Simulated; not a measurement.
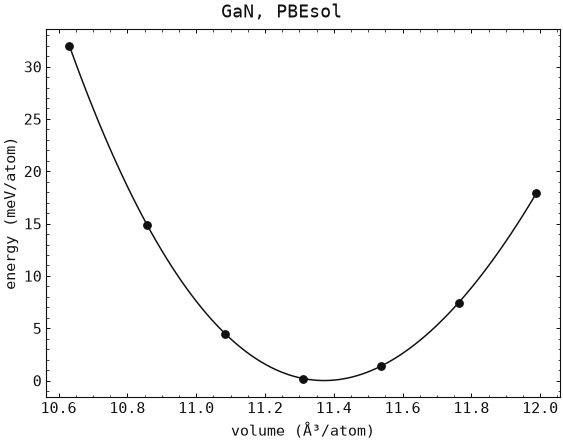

The figure shows the energy against volume for GaN, space group P6_3mc (No. 186).

The given structure:
```
CELL_PARAMETERS angstrom
3.18000 0.00000 0.00000
-1.59000 2.75396 0.00000
0.00000 0.00000 5.16600
ATOMIC_POSITIONS crystal
Ga 0.66667 0.33333 0.50000
Ga 0.33333 0.66667 0.00000
N 0.66667 0.33333 0.87500
N 0.33333 0.66667 0.37500
```

How it was computed, with an electronic-structure code: plane-wave DFT, no spin polarisation; energies at scaled volumes of the given cell, shape and fractions fixed, counted from the fit's minimum, third-order Birch-Murnaghan fit. Level: PBEsol.

```json
{"setting": "k mesh", "value": "10×10×5"}
{"setting": "occupations", "value": "Fermi–Dirac"}
{"setting": "smearing width", "value": "0.05 eV"}
{"setting": "potentials", "value": "built-in PAW"}
{"setting": "wave cutoff", "value": "420 eV"}
{"setting": "density cutoff", "value": "1680 eV"}
```

This calculation gives: equilibrium volume 11.37 Å³/atom and bulk modulus 188 GPa.

Now the level changes from PBEsol to revPBE. What happens?

The equilibrium volume rises from 11.37 to 11.96 Å³/atom (+5.2 %) and the bulk modulus falls from 188 to 164 GPa (−13 %).

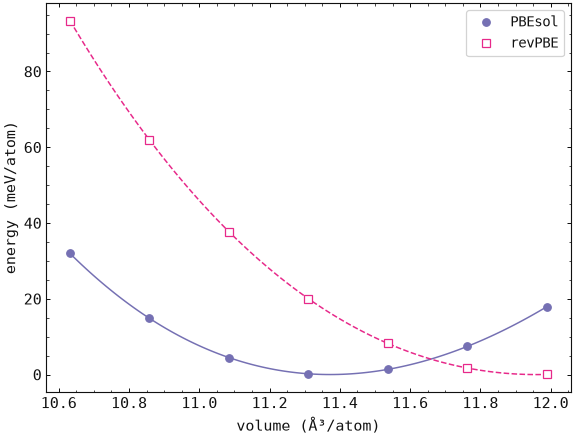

The two results together.

For PBEsol, limits of the calculation: the atomic fractions, and in a volume scan the shape, are frozen while scaling, which makes layered, chain and framework solids too stiff.

For revPBE, limits of the calculation: the fit and the printed pressures may not fully agree, or the minimum may lie near the end of the range; the functional was run on potentials made for another functional; the atomic fractions, and in a volume scan the shape, are frozen while scaling, which makes layered, chain and framework solids too stiff.

V0 and the bulk modulus come from third-order Birch–Murnaghan fits.

Wall time of the runs with 4 atoms in the input: PBEsol single point (7 runs), 4.4 to 6.3 s each; revPBE single point (7 runs), 7.7 to 12 s each; PBEsol equation of state, 38 s; revPBE equation of state, 64 s. They ran on 2 threads of Intel Xeon at 2.5 GHz (Skylake/Cascade Lake). The times give a sense of scale, and aren't a controlled comparison. The hosts were shared, so the times are rough. The program was a development build.
